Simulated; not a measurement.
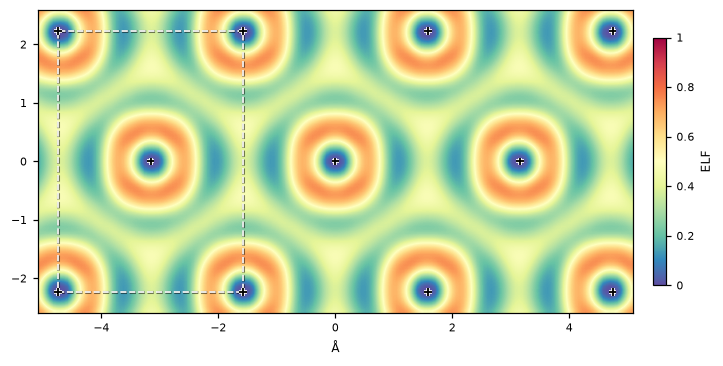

The electron localisation function on a plane through atoms (crosses mark nuclei in the plane).

The calculation used DFT PBE+D3(BJ), scalar-relativistic, plane waves, PAW.

Candidates:
A. SiC, a = 4.35 Å, b = 4.35 Å, c = 4.35 Å, α = 90.00°, β = 90.00°, γ = 90.00°. Space group F-43m.
B. HW12Br (slab), a = 5.47 Å, b = 5.47 Å, c = 24.00 Å, α = 90.00°, β = 90.00°, γ = 109.47°. 
C. W, a = 3.16 Å, b = 3.16 Å, c = 3.16 Å, α = 90.00°, β = 90.00°, γ = 90.00°. Space group Im-3m.

**Which system is this?**

Candidate C: W on the (011) plane of the conventional cell, which holds W. W–W (2.74 Å): the ELF is about 0.40 at the midpoint.

Timing: 3 timed runs behind this took 1.4 s to 2.7 min of wall time each, on 2 to 4 threads of Intel Xeon 6975P-C (Granite Rapids). The hosts were shared with other jobs. The program was a development build.
